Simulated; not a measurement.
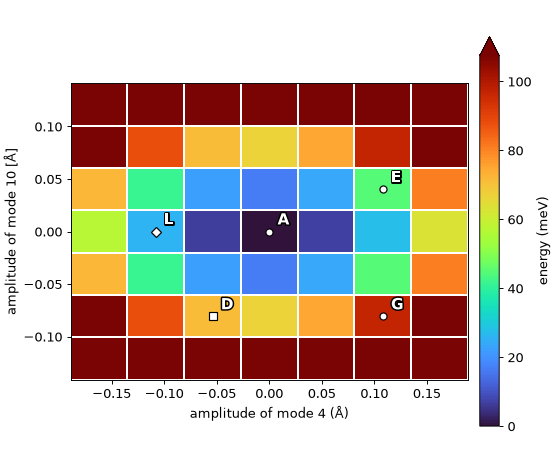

InSe (C2/m, No. 12; 4 atoms in the cell). The energy is mapped over two normal modes frozen in (zone-centre modes of the 4-atom cell of this scan). The first coordinate is: amplitude of mode 4 (62 cm⁻¹), largest displacement; the second: amplitude of mode 10 (159 cm⁻¹), largest displacement. Nothing is relaxed (the cell and all other modes fixed). Grid: 7 × 7 points; 28 points were computed and 21 follow by symmetry. Points are written as (first, second). Energies are in meV per cell, from the lowest grid point. The calculation used an electronic-structure code, DFT PBE, scalar-relativistic, plane waves, PAW. Settings: cutoff 420 eV, k-mesh 8×8×6 in the order of the run's cell vectors, gaussian smearing 0.05 eV, no spin polarisation.

The picture shows one coloured cell a grid point, one colour for all values above the top of the scale, lettered points.

Rank the lettered points by energy, lowest first.

A (0 meV), L (26 meV), E (45 meV), D (71 meV), G (97 meV).

What kind of point is each of A, D, E, G: minimum, saddle, maximum or slope?

A: minimum; D: on a slope; E: on a slope; G: on a slope. (In these two coordinates alone; a stationary point may lie a little off the grid point.)

PAW datasets: the set soft_1.

The run behind this (4 atoms in its input) took 20 min (wall time) on 2 threads of Arm Neoverse N1. The command was `dft run input.yaml --threads 2 --pin off --max-ram 4096MiB --backend cpu --events-out ev --progress --plain --runs-dir out`. The host was shared, so the time is rough. The program was a development build.
